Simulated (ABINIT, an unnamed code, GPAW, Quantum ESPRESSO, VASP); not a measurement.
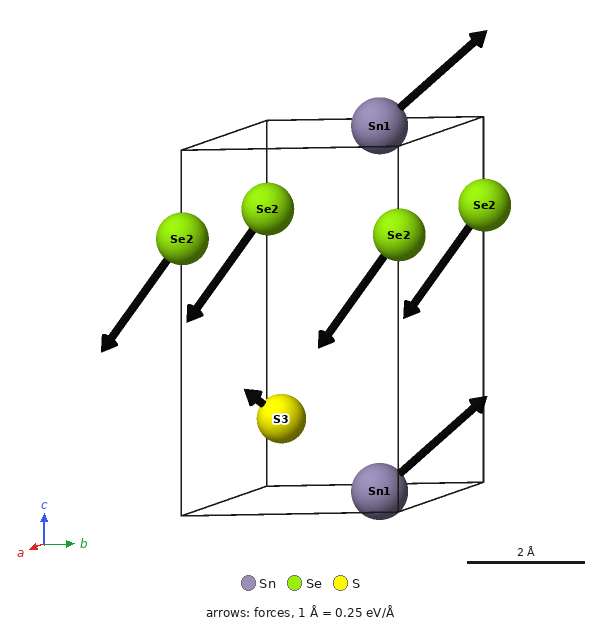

SnSeS (3 atoms) with its atoms moved off their places at random, by some hundredths of an ångström. The arrows are the forces from GPAW (PAW data 1.2.1). The parent cell is a structure listed in the Materials Project. It needn't be the stable form of this composition.

```
Sn Se S
1.0
     3.76020    0.00000    0.00000
    -1.88010    3.25643    0.00000
     0.00000    0.00000    6.36403
Sn Se S
1 1 1
Direct
  0.32492 0.64884 0.00500
  0.00258 0.00641 0.75804
  0.65970 0.32784 0.23482
```

The same cell was run in five programs or potential sets. Alike in all runs: functional PBE; k mesh 8 × 8 × 4 on the run's cell of 3 atoms; occupations fermi-dirac, width 0.05 eV; no spin polarisation; no spin-orbit coupling. The table gives the size of the force on each atom, with the net force on the cell removed.

```tsv
program	force on Sn1 (eV/Å)	force on Se2 (eV/Å)	force on S3 (eV/Å)
GPAW (PAW data 1.2.1)	0.531	0.537	0.120
Quantum ESPRESSO (SSSP 1.3 efficiency)	0.540	0.580	0.153
unnamed-code LAPW (all-electron)	0.533	0.559	0.138
VASP (PBE potentials, release 64 Sn_d, Se, S)	?	?	?
ABINIT (JTH PAW PBE v2.0)	0.528	0.557	0.140
```

> Estimate the row of VASP (PBE potentials, release 64 Sn_d, Se, S).

0.546 eV/Å on Sn1, 0.574 eV/Å on Se2 and 0.136 eV/Å on S3. The medians of the other rows are 0.532, 0.558, 0.139 eV/Å.

> How well do the programs agree?

The force on Se2, the largest, spans 0.537 to 0.580 eV/Å. Against the median force vectors, the rows deviate by 0.015 eV/Å rms as a rule and by 0.022 eV/Å at most. With one functional throughout, the spread comes from potentials, basis sets and numerical settings. Deviations count direction as well as size.

How long it took:

- GPAW: 1 thread of an Arm Neoverse V1, started by `OMP_NUM_THREADS=1 python run.py`.
- Quantum ESPRESSO: 1 thread of an Arm Neoverse V2, started by `OMP_NUM_THREADS=1 pw.x -in pw.in > pw.out`.
- unnamed code: 80 s of wall time on 2 threads of an Arm Neoverse V2, started by `dft run input.yaml --threads 2 --pin off --max-ram 6144MiB --backend cpu --events-out ev --progress --plain --runs-dir out`.
- VASP: 1 core of an Intel Xeon Platinum 8559C (Emerald Rapids), started by `mpirun -np 1 vasp_std > vasp.out`.
- ABINIT: 1 thread of an Arm Neoverse V2, started by `abinit run.abi > log 2>&1`.

Timed once on a shared host, so it is rough. A time includes anything else that the run computed. The unnamed code was a development build. The version of Quantum ESPRESSO was 7.5.
